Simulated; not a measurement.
# What a change does: geometry relaxation on MoS2

System: MoS2 (P6₃/mmc, 6 atoms in the cell).
Method of run 1: Kohn-Sham DFT of a periodic cell, PBE with D4, built-in PAW, no spin polarisation.

The structure derives from an entry of the Crystallography Open Database. Text and figures count atoms from 1; the logs count them from 0 in places.

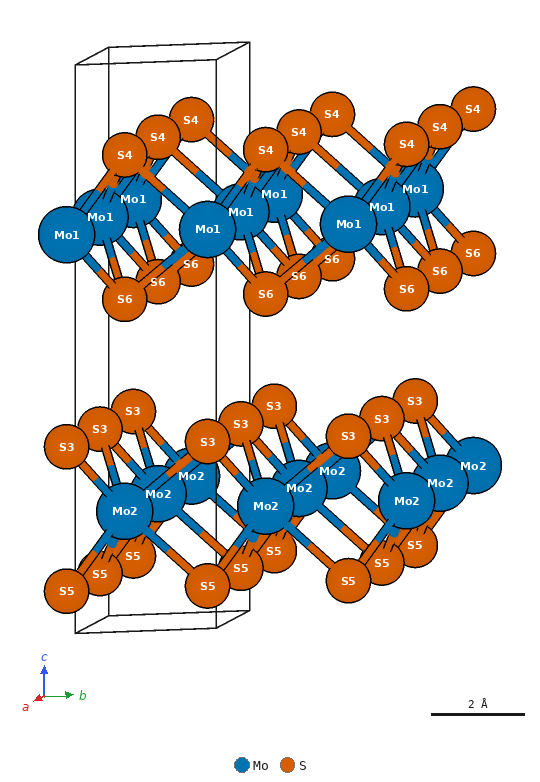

Figure 1. The starting structure (ball-and-stick view of the cell of the calculation, repeated 3 × 3 × 1, seen slightly off an axis; atoms are numbered from 1 in the order of the input). Near neighbours in the crystal (not all of them lie inside the picture): Mo has 6 S at 2.41 Å; S has 3 Mo at 2.41 Å.

Input, run 1:
```yaml
crystal:
  lattice:
    - [3.169, 0.0, 0.0]
    - [-1.5845, 2.7444345046, 0.0]
    - [0.0, 0.0, 12.324]
  atoms:
    - { symbol: Mo, position: [0.6666666667, 0.3333333333, 0.75] }
    - { symbol: Mo, position: [0.3333333333, 0.6666666667, 0.25] }
    - { symbol: S, position: [0.6666666667, 0.3333333333, 0.377] }
    - { symbol: S, position: [0.3333333333, 0.6666666667, 0.877] }
    - { symbol: S, position: [0.6666666667, 0.3333333333, 0.123] }
    - { symbol: S, position: [0.3333333333, 0.6666666667, 0.623] }
hamiltonian:
  xc: pbe
  pseudopotentials: { kind: paw }
  dispersion: d4
kpoints:
  mp_grid: { grid: [10, 10, 3] }
scf:
  occupations: { method: fermi_dirac, width: 0.05 }
output:
  forces: true
  stress: true
  write_density: true
  write_potential: true
  elf: true
  volumetric_format: npy
relax:
  f_tol: 0.01
  max_steps: 40
  cell: { stress_tol: 0.05 }
```

Launched with:
```bash
dft run input.yaml --threads 2 --pin off --max-ram 5632MiB --backend cpu --events-out ev --progress --plain --runs-dir out
```

Hardware: 2 threads of Intel Xeon @ 2.50GHz (Skylake/Cascade Lake), 189 GiB of memory available, shared host.

Output, shortened to warnings, some set-up lines, iterations and results (run 1):
```
Basis set: ecut = 420 eV, 2081 PW (Γ), exchange–correlation on 48×48×180 points (8 copies of the dense FFT grid, shifted against one another)
Symmetry: 24 space group operations
k-points: 28 of 300
Initial density: superposition of atomic densities (neutral atoms: chi_scale 0, normalization atom), corrected by the library's trained network
[...]
SCF iter   1: F=—  HF=-13528.075765 eV  |F-HF|=—  |Δ(HF+E_count)|=         —  Δρ=5.48e-3  dr2=7.53e-3  ethr=1.77e-3  ⟨swp⟩=6.5  Hψ=3858  notcnv=0
SCF iter   2: F=—  HF=-13528.084239 eV  |F-HF|=—  |Δ(HF+E_count)|=   8.47e-3  Δρ=3.13e-3  dr2=2.37e-3  ethr=1.45e-5  ⟨swp⟩=2.0  Hψ=1623  notcnv=0
SCF iter   3: F=—  HF=-13528.088999 eV  |F-HF|=—  |Δ(HF+E_count)|=   4.76e-3  Δρ=5.24e-4  dr2=6.92e-4  ethr=4.56e-6  ⟨swp⟩=2.0  Hψ=1351  notcnv=0
SCF iter   4: F=—  HF=-13528.088930 eV  |F-HF|=—  |Δ(HF+E_count)|=   6.95e-5  Δρ=1.15e-4  dr2=1.03e-5  ethr=1.33e-6  ⟨swp⟩=2.2  Hψ=1142  notcnv=0
SCF iter   5: F=—  HF=-13528.089070 eV  |F-HF|=—  |Δ(HF+E_count)|=   1.40e-4  Δρ=4.33e-5  dr2=1.58e-6  ethr=1.99e-8  ⟨swp⟩=2.0  Hψ=1248  notcnv=0
[... 39 lines ...]
SCF iter   4: F=—  HF=-13528.097712 eV  |F-HF|=—  |Δ(HF+E_count)|=  6.62e-10  Δρ=6.59e-7  dr2=3.04e-10  ethr=1.30e-11  ⟨swp⟩=2.0  Hψ=1125  notcnv=0
SCF iter   5: F=—  HF=-13528.097712 eV  |F-HF|=—  |Δ(HF+E_count)|=  1.16e-10  Δρ=2.32e-7  dr2=8.69e-11  ethr=1.00e-12  ⟨swp⟩=6.7  Hψ=4422  notcnv=0
SCF iter   6: F=-13528.097712 eV  HF=-13528.097712 eV  |F-HF|=3.64e-12  |Δ(HF+E_count)|=  3.27e-11  Δρ=1.29e-7  dr2=2.91e-11  ethr=1.00e-12  ⟨swp⟩=5.6  Hψ=3690  notcnv=0
SCF 6 converged in 6 iterations: F = -13528.097712 eV  dr2 = 2.91e-11
relax step   6: F+E_penalty+E_count = -13528.09771174 eV  Δ(F+E_penalty+E_count) = +2.800e-4 eV  max|allowed force component| = 3.741e-4 eV/Å  Δτ_max = 0.0000 Å  P = +0.004 …
basis re-selected at this cell: Δ(F+E_penalty+E_count) = +2.800e-4 eV, ΔP = +0.001 GPa vs the last step (what re-selecting the basis moved, of the pressure what is left beyond the Pulay correction that the steps carried, after the strain that the cell walked since its last selection, with what the …
SCF converged after 6 iterations
Free energy (F): -13528.097712 eV
Harris-Foulkes:  -13528.097712 eV  (|F-HF|=3.64e-12)
Internal energy: -13528.097708 eV  (E = F + TS)
E sigma→0 (E₀):  -13528.097710 eV
Entropy (-TS):   -0.000004 eV (-0.001 meV/atom)
Fermi energy:    11.685717 eV
--- Per-component energies (eV) ---
  E_band       = -294.182173
  E_kinetic    = 1314.011126
  E_local      = -3814.593601  (includes V_loc(G=0)·N_el)
  E_nonlocal   = 398.512604
  E_hartree    = 1462.957521
  E_xc         = -757.874775
  E_vxc        = -811.210996  (∫ρ·V_xc dr)
  E_paw        = -8803.166929  (= ΣΔE_a)
  E_vpaw       = -306.816696  (= ΣTr[D̂ρ^β])
  E_aug_tail   = 0.000078  (compensation charges beyond the density's cutoff)
  E_ewald      = -3325.341215
  E_disp       = -2.602515  (pairwise vdW)
  E_smearing   = -0.000004  (= −TS)
  E_closure    = -0.000000  (closes the sum)
  Σ components = -13528.097712   (vs F -13528.097712, Δ=0.00e0)
--- Forces (eV/Å), atoms counted from 1 ---
  atom   1  Mo    -0.00000000     0.00000000     0.00000000
  atom   2  Mo     0.00000000    -0.00000000    -0.00000000
  atom   3  S      0.00000000    -0.00000000     0.00037409
  atom   4  S     -0.00000000     0.00000000     0.00037409
  atom   5  S      0.00000000    -0.00000000    -0.00037409
  atom   6  S     -0.00000000     0.00000000    -0.00037409
  max |Σ_I F_I| component: 1.39e-17 eV/Å
--- Stress (GPa, compression-positive) ---
        0.003441       0.000000       0.000000
       -0.000000       0.003441      -0.000000
        0.000000      -0.000000       0.004286
  P = ⅓ Tr σ = 0.0037 GPa (0.037 kbar)
--- Relaxed structure (5 steps of the walk, 4 accepted, 1 SCFs on fresh bases) ---
  F+E_penalty+E_count = -13528.09771174 eV   max|allowed force component| = 3.741e-4 eV/Å   (the final SCF, on the basis selected at the relaxed cell)
  cell:  # Å, volume = 104.7690 Å³
    - [3.1537639810406324, 6.906090419906939e-34, -5.139416126442374e-34]
    - [-1.5768819905203162, 2.731239725121533, 5.536951347300196e-34]
[...]
```

Run 2 used a changed input.

The two runs side by side:

| quantity | run 1 | run 2 |
| --- | --- | --- |
| outcome | converged | converged |
| free energy per atom (eV) | −2254.6830 | −2254.6830 |
| gap on the mesh (eV) | 0.86 | 0.82 |
| pressure (GPa) | 0.00 | 0.02 |
| volume per atom (Å³) | 17.46 | 17.31 |
| largest force (eV/Å) | 0.000 | 0.002 |
| SCF iterations | 37 | 41 |
| irreducible k-points | 28 | 28 |
| wall time (shared host) | 41 s | 42 s |

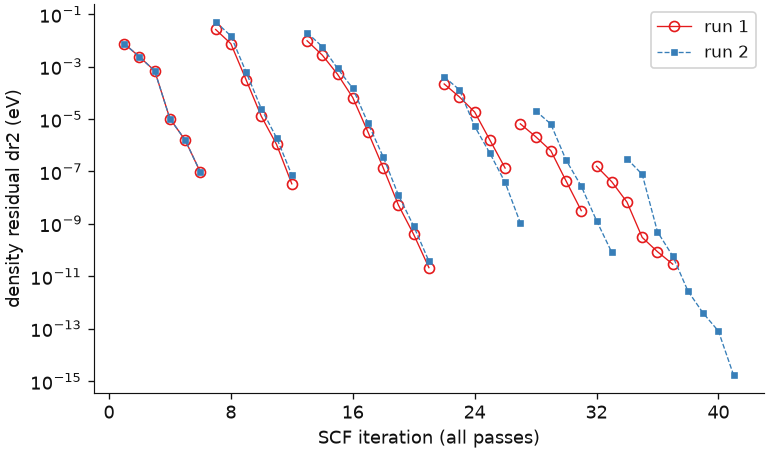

Figure 2. Convergence of the two runs: density residual dr2 against the SCF iteration. A break in a curve parts two SCF passes. Run 1 takes 37 iterations in all, and run 2 takes 41.

Which change of the input explains these differences?

The change (lines with − go, lines with + come):
```diff
-  dispersion: d4
+  dispersion: d3bj
```

The total energies belong to different models, so their difference says nothing on which is more stable or more accurate. The gap on the mesh goes from 0.86 to 0.82 eV. The volume per atom goes from 17.46 to 17.31 Å³. The SCF takes 41 iterations over all geometry steps against 37.

Output, shortened to warnings, some set-up lines, iterations and results (run 2):
```
Basis set: ecut = 420 eV, 2081 PW (Γ), exchange–correlation on 48×48×180 points (8 copies of the dense FFT grid, shifted against one another)
Symmetry: 24 space group operations
k-points: 28 of 300
Initial density: superposition of atomic densities (neutral atoms: chi_scale 0, normalization atom), corrected by the library's trained network
[...]
SCF iter   1: F=—  HF=-13528.069137 eV  |F-HF|=—  |Δ(HF+E_count)|=         —  Δρ=5.48e-3  dr2=7.53e-3  ethr=1.77e-3  ⟨swp⟩=6.5  Hψ=3858  notcnv=0
SCF iter   2: F=—  HF=-13528.077610 eV  |F-HF|=—  |Δ(HF+E_count)|=   8.47e-3  Δρ=3.13e-3  dr2=2.37e-3  ethr=1.45e-5  ⟨swp⟩=2.0  Hψ=1623  notcnv=0
SCF iter   3: F=—  HF=-13528.082371 eV  |F-HF|=—  |Δ(HF+E_count)|=   4.76e-3  Δρ=5.24e-4  dr2=6.92e-4  ethr=4.56e-6  ⟨swp⟩=2.0  Hψ=1351  notcnv=0
SCF iter   4: F=—  HF=-13528.082301 eV  |F-HF|=—  |Δ(HF+E_count)|=   6.95e-5  Δρ=1.15e-4  dr2=1.03e-5  ethr=1.33e-6  ⟨swp⟩=2.2  Hψ=1142  notcnv=0
SCF iter   5: F=—  HF=-13528.082441 eV  |F-HF|=—  |Δ(HF+E_count)|=   1.40e-4  Δρ=4.33e-5  dr2=1.58e-6  ethr=1.99e-8  ⟨swp⟩=2.0  Hψ=1248  notcnv=0
[... 43 lines ...]
SCF iter   6: F=-13528.098072 eV  HF=-13528.098072 eV  |F-HF|=0.00e0  |Δ(HF+E_count)|=  1.82e-12  Δρ=1.38e-8  dr2=3.92e-13  ethr=1.00e-12  ⟨swp⟩=1.0  Hψ=896  notcnv=0
SCF iter   7: F=-13528.098072 eV  HF=-13528.098072 eV  |F-HF|=3.64e-12  |Δ(HF+E_count)|=    0.00e0  Δρ=5.36e-9  dr2=8.17e-14  ethr=1.00e-12  ⟨swp⟩=1.0  Hψ=896  notcnv=0
SCF iter   8: F=-13528.098072 eV  HF=-13528.098072 eV  |F-HF|=1.82e-12  |Δ(HF+E_count)|=    0.00e0  Δρ=1.01e-9  dr2=1.68e-15  ethr=1.00e-12  ⟨swp⟩=3.0  Hψ=2963  notcnv=0
SCF 6 converged in 8 iterations: F = -13528.098072 eV  dr2 = 1.68e-15
relax step   6: F+E_penalty+E_count = -13528.09807196 eV  Δ(F+E_penalty+E_count) = +3.945e-4 eV  max|allowed force component| = 2.496e-3 eV/Å  Δτ_max = 0.0000 Å  P = +0.019 …
basis re-selected at this cell: Δ(F+E_penalty+E_count) = +3.945e-4 eV, ΔP = +0.001 GPa vs the last step (what re-selecting the basis moved, of the pressure what is left beyond the Pulay correction that the steps carried, after the strain that the cell walked since its last selection, with what the …
SCF converged after 8 iterations
Free energy (F): -13528.098072 eV
Harris-Foulkes:  -13528.098072 eV  (|F-HF|=1.82e-12)
Internal energy: -13528.098066 eV  (E = F + TS)
E sigma→0 (E₀):  -13528.098069 eV
Entropy (-TS):   -0.000006 eV (-0.001 meV/atom)
Fermi energy:    11.835191 eV
--- Per-component energies (eV) ---
  E_band       = -286.688617
  E_kinetic    = 1314.488665
  E_local      = -3761.010505  (includes V_loc(G=0)·N_el)
  E_nonlocal   = 398.553118
  E_hartree    = 1439.803793
  E_xc         = -758.069397
  E_vxc        = -811.480316  (∫ρ·V_xc dr)
  E_paw        = -8803.191421  (= ΣΔE_a)
  E_vpaw       = -306.847251  (= ΣTr[D̂ρ^β])
  E_aug_tail   = 0.000084  (compensation charges beyond the density's cutoff)
  E_ewald      = -3356.046441
  E_disp       = -2.625963  (pairwise vdW)
  E_smearing   = -0.000006  (= −TS)
  E_closure    = -0.000000  (closes the sum)
  Σ components = -13528.098072   (vs F -13528.098072, Δ=0.00e0)
--- Forces (eV/Å), atoms counted from 1 ---
  atom   1  Mo     0.00000000     0.00000000    -0.00000000
  atom   2  Mo    -0.00000000    -0.00000000     0.00000000
  atom   3  S      0.00000000    -0.00000000     0.00249595
  atom   4  S     -0.00000000     0.00000000     0.00249595
  atom   5  S      0.00000000    -0.00000000    -0.00249595
  atom   6  S     -0.00000000     0.00000000    -0.00249595
  max |Σ_I F_I| component: 2.20e-17 eV/Å
--- Stress (GPa, compression-positive) ---
        0.019284       0.000000       0.000000
        0.000000       0.019284      -0.000000
        0.000000      -0.000000       0.019180
  P = ⅓ Tr σ = 0.0192 GPa (0.192 kbar)
--- Relaxed structure (5 steps of the walk, 4 accepted, 1 SCFs on fresh bases) ---
  F+E_penalty+E_count = -13528.09807196 eV   max|allowed force component| = 2.496e-3 eV/Å   (the final SCF, on the basis selected at the relaxed cell)
[...]
```
